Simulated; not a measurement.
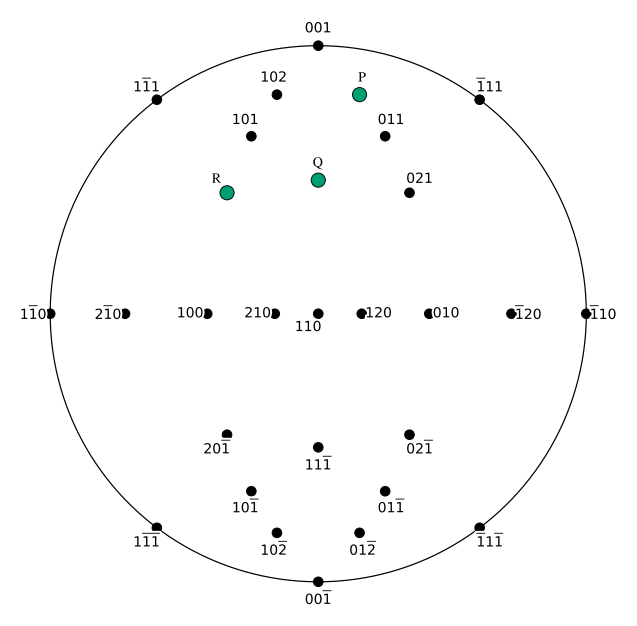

For Hg, the geometry relaxed at fixed volume with DFT PBE, scalar-relativistic, plane waves, PAW: stereographic projection of plane normals (upper hemisphere) centred on (1 1 0). Geometry calculated from the standardised cell; symmetry tolerance 0.002 Å.

a = 5.950 Å, b = 5.950 Å, c = 3.173 Å, α = 90.00°, β = 90.00°, γ = 90.00°.

Index the poles marked P, Q, R.

P is (0 1 2), 79.5° from the centre; Q is (1 1 1), 53.0° from the centre; R is (2 0 1), 58.9° from the centre.

What is the angle between the normals of (0 1 −2) and (−1 1 0), and what are their d_hkl = 1/|g|?

79.5°; d = 1.533 Å and 4.207 Å.

Time and hardware: the PBE fixed-volume relaxation behind this (2 atoms in its input) needed 39 s on one thread of Arm Neoverse V2. The host was shared with other jobs. The program was a development build.
